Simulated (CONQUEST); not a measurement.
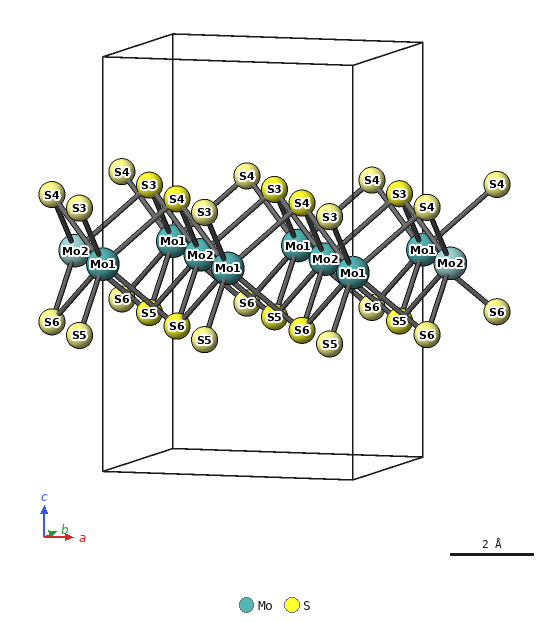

**Figure 1.** The input geometry (ball-and-stick view of the 2 × 1 repeat of the cell, with the vacuum cut short, seen slightly off an axis; neighbours outside the cell are drawn fainter; atoms are numbered from 1 in the order of the input). An atom can appear more than once, as a periodic image.

**Single-point calculation at one volume of an equation of state of MoS2 (part 1 of 2)**

The run: single-point calculation at one volume of an equation of state of MoS2 (6 atoms in the cell). Method and program: Kohn-Sham DFT of a periodic cell, PBEsol, PseudoDojo NC PBEsol, no spin polarisation (CONQUEST 1.3).

The structure derives from a Materials Project entry. It belongs to a series of runs on one base structure; here: volume scaled by 1.0.

The program's output:
```
Simulation cell dimensions:     6.0171 a0 x    10.4220 a0 x    32.7576 a0

      Atomic coordinates (a0)
         Atom         X         Y         Z  Species
            1    0.0000    0.0000    0.0000        1
            2    3.0086    5.2110    0.0000        1
            3    0.0000    6.9480    2.9316        2
            4    3.0086    1.7370    2.9316        2
            5    0.0000    6.9480   29.8261        2
            6    3.0086    1.7370   29.8261        2

         Monkhorst-Pack mesh:   8 x   5 x   2 gamma-centred
        This calculation includes non-local pseudopotentials,
         with a maximum core radius of      7.91802317

    Job title: MoS2
    Job to be run: static calculation

    Ground state search:
      Support functions represented with PAO basis
      1:1 PAO to SF mapping
      Non-spin-polarised electrons
      Solving for the K matrix using diagonalisation
      Using Fermi-Dirac smearing

    Integration grid size:     32 x   60 x  180

    Integration grid spacing:  0.188 a0 x 0.174 a0 x 0.182 a0

    Number of species:  2
    --------------------------------------------------------
    |   #  mass (au)  Charge (e)  SF Rad (a0)  NSF  Label  |
    --------------------------------------------------------
    |   1     95.940      14.000        8.274   19  Mo     |
    |   2     32.070       6.000        6.393   13  S      |
    --------------------------------------------------------
          SCF tolerance:                 0.00000100
          SCF iterations:               100

    LibXC version:  6. 2. 2
    Using the GGA functional Perdew, Burke & Ernzerhof SOL
    Using the GGA functional Perdew, Burke & Ernzerhof SOL

           radial cut-off to be used is taken to be max PAO cut-off radius for this species:    7.918023

           greatest ang. mom. for making density from PAOs:  2

           radial cut-off to be used is taken to be max PAO cut-off radius for this species:    6.083497

           greatest ang. mom. for making density from PAOs:  2
    Minimum blocs/proc is     5400. Maximum blocs/proc is     5400
    set_atom_dens: In set_atomic_density, electrons :      52.000000000000
 matrix_size & matrix_size_padH =           90          90

    Screened ion int: energy:    -144.616607494258 Ha

    new_SC_potl: Starting.  Tolerance:  0.10000E-05

    PulayMixSC: Starting Pulay mixing, A_up =  0.300 A_dn =  0.300
    PulayMixSC: Spin non-polarised calculation.
    PulayMixSC: with Kerker preconditioning, q0 =  0.300
          Harris-Foulkes Energy            :      -184.884661780523629 Ha
          (TS=0 as O(N) or entropic contribution is negligible)
          DFT Total Energy                 :      -184.363077946809256 Ha
          Total number of electrons        :        51.999999999997520
    PulayMixSC: Pulay iteration     1 residual:              0.49753E-02
          Harris-Foulkes Energy            :      -184.819697411189793 Ha
          (TS=0 as O(N) or entropic contribution is negligible)
          DFT Total Energy                 :      -184.573275046331730 Ha
          Total number of electrons        :        52.000007957813658
    PulayMixSC: Pulay iteration     2 residual:              0.34946E-02
          Harris-Foulkes Energy            :      -184.764492114002195 Ha
          (TS=0 as O(N) or entropic contribution is negligible)
          DFT Total Energy                 :      -184.758031780119779 Ha
          Total number of electrons        :        52.000025759558497
    PulayMixSC: Pulay iteration     3 residual:              0.91551E-03
          Harris-Foulkes Energy            :      -184.771467211026021 Ha
          (TS=0 as O(N) or entropic contribution is negligible)
          DFT Total Energy                 :      -184.731226879795372 Ha
          Total number of electrons        :        52.000022701411687
    PulayMixSC: Pulay iteration     4 residual:              0.14105E-02
          Harris-Foulkes Energy            :      -184.763045217328425 Ha
          (TS=0 as O(N) or entropic contribution is negligible)
          DFT Total Energy                 :      -184.761068648644653 Ha
          Total number of electrons        :        52.000030000642028
    PulayMixSC: Pulay iteration     5 residual:              0.26636E-03
          Harris-Foulkes Energy            :      -184.762744057004141 Ha
          (TS=0 as O(N) or entropic contribution is negligible)
          DFT Total Energy                 :      -184.762669359272365 Ha
          Total number of electrons        :        52.000027661408744
    PulayMixSC: Pulay iteration     6 residual:              0.72696E-04
          Harris-Foulkes Energy            :      -184.762741474499563 Ha
          (TS=0 as O(N) or entropic contribution is negligible)
          DFT Total Energy                 :      -184.762711013518754 Ha
          Total number of electrons        :        52.000027747323401
    PulayMixSC: Pulay iteration     7 residual:              0.59778E-04
          Harris-Foulkes Energy            :      -184.762748696593405 Ha
          (TS=0 as O(N) or entropic contribution is negligible)
          DFT Total Energy                 :      -184.762774964953337 Ha
          Total number of electrons        :        52.000028343456954
    PulayMixSC: Pulay iteration     8 residual:              0.15850E-04
          Harris-Foulkes Energy            :      -184.762752696168434 Ha
          (TS=0 as O(N) or entropic contribution is negligible)
          DFT Total Energy                 :      -184.762774927598741 Ha
          Total number of electrons        :        52.000028269089135
    PulayMixSC: Pulay iteration     9 residual:              0.13611E-04
          Harris-Foulkes Energy            :      -184.762761999206049 Ha
          (TS=0 as O(N) or entropic contribution is negligible)
          DFT Total Energy                 :      -184.762774421628620 Ha
          Total number of electrons        :        52.000028069300647
    PulayMixSC: Pulay iteration    10 residual:              0.96078E-05
          Harris-Foulkes Energy            :      -184.762770486494276 Ha
          (TS=0 as O(N) or entropic contribution is negligible)
          DFT Total Energy                 :      -184.762774015727047 Ha
          Total number of electrons        :        52.000027933974202
    PulayMixSC: Pulay iteration    11 residual:              0.59810E-05
          Harris-Foulkes Energy            :      -184.762771979336748 Ha
          (TS=0 as O(N) or entropic contribution is negligible)
          DFT Total Energy                 :      -184.762774031360834 Ha
          Total number of electrons        :        52.000027960700116
    PulayMixSC: Pulay iteration    12 residual:              0.55080E-05
          Harris-Foulkes Energy            :      -184.762775866195284 Ha
          (TS=0 as O(N) or entropic contribution is negligible)
          DFT Total Energy                 :      -184.762773864998138 Ha
          Total number of electrons        :        52.000028071049307
    PulayMixSC: Pulay iteration    13 residual:              0.44732E-05
          Harris-Foulkes Energy            :      -184.762776638358616 Ha
          (TS=0 as O(N) or entropic contribution is negligible)
          DFT Total Energy                 :      -184.762773830758647 Ha
          Total number of electrons        :        52.000028070409059
    PulayMixSC: Pulay iteration    14 residual:              0.42722E-05
          Harris-Foulkes Energy            :      -184.762778356812078 Ha
          (TS=0 as O(N) or entropic contribution is negligible)
          DFT Total Energy                 :      -184.762774176346426 Ha
          Total number of electrons        :        52.000028053211096
    PulayMixSC: Pulay iteration    15 residual:              0.38295E-05
          Harris-Foulkes Energy            :      -184.762778624871828 Ha
          (TS=0 as O(N) or entropic contribution is negligible)
          DFT Total Energy                 :      -184.762774318105016 Ha
          Total number of electrons        :        52.000028053893921
    PulayMixSC: Pulay iteration    16 residual:              0.36952E-05
          Harris-Foulkes Energy            :      -184.762779350350542 Ha
          (TS=0 as O(N) or entropic contribution is negligible)
          DFT Total Energy                 :      -184.762774655388654 Ha
          Total number of electrons        :        52.000028052595454
    PulayMixSC: Pulay iteration    17 residual:              0.31861E-05
          Harris-Foulkes Energy            :      -184.762779275738325 Ha
          (TS=0 as O(N) or entropic contribution is negligible)
          DFT Total Energy                 :      -184.762774786439479 Ha
          Total number of electrons        :        52.000028025055322
    PulayMixSC: Pulay iteration    18 residual:              0.29656E-05
          Harris-Foulkes Energy            :      -184.762779062157790 Ha
          (TS=0 as O(N) or entropic contribution is negligible)
          DFT Total Energy                 :      -184.762774939754252 Ha
          Total number of electrons        :        52.000028008270647
    PulayMixSC: Pulay iteration    19 residual:              0.27771E-05
          Harris-Foulkes Energy            :      -184.762778548118547 Ha
          (TS=0 as O(N) or entropic contribution is negligible)
          DFT Total Energy                 :      -184.762775197768690 Ha
          Total number of electrons        :        52.000028024363537
    PulayMixSC: Pulay iteration    20 residual:              0.24312E-05
          Harris-Foulkes Energy            :      -184.762778380152781 Ha
          (TS=0 as O(N) or entropic contribution is negligible)
          DFT Total Energy                 :      -184.762775230418214 Ha
          Total number of electrons        :        52.000028027568781
    PulayMixSC: Pulay iteration    21 residual:              0.23029E-05
          Harris-Foulkes Energy            :      -184.762778031675452 Ha
          (TS=0 as O(N) or entropic contribution is negligible)
          DFT Total Energy                 :      -184.762775267402873 Ha
          Total number of electrons        :        52.000028018353241
    PulayMixSC: Pulay iteration    22 residual:              0.20764E-05
          Harris-Foulkes Energy            :      -184.762777944958088 Ha
          (TS=0 as O(N) or entropic contribution is negligible)
          DFT Total Energy                 :      -184.762775315163253 Ha
          Total number of electrons        :        52.000028017105940
    PulayMixSC: Pulay iteration    23 residual:              0.20036E-05
          Harris-Foulkes Energy            :      -184.762777967504633 Ha
          (TS=0 as O(N) or entropic contribution is negligible)
          DFT Total Energy                 :      -184.762775406783021 Ha
          Total number of electrons        :        52.000028033647560
    PulayMixSC: Pulay iteration    24 residual:              0.18547E-05
          Harris-Foulkes Energy            :      -184.762777964250404 Ha
          (TS=0 as O(N) or entropic contribution is negligible)
          DFT Total Energy                 :      -184.762775423759933 Ha
          Total number of electrons        :        52.000028034592425
    PulayMixSC: Pulay iteration    25 residual:              0.18020E-05
          Harris-Foulkes Energy            :      -184.762777825051955 Ha
          (TS=0 as O(N) or entropic contribution is negligible)
          DFT Total Energy                 :      -184.762775454135749 Ha
          Total number of electrons        :        52.000028019848308
    PulayMixSC: Pulay iteration    26 residual:              0.16840E-05
```

Command: `OMP_NUM_THREADS=1 Conquest`.
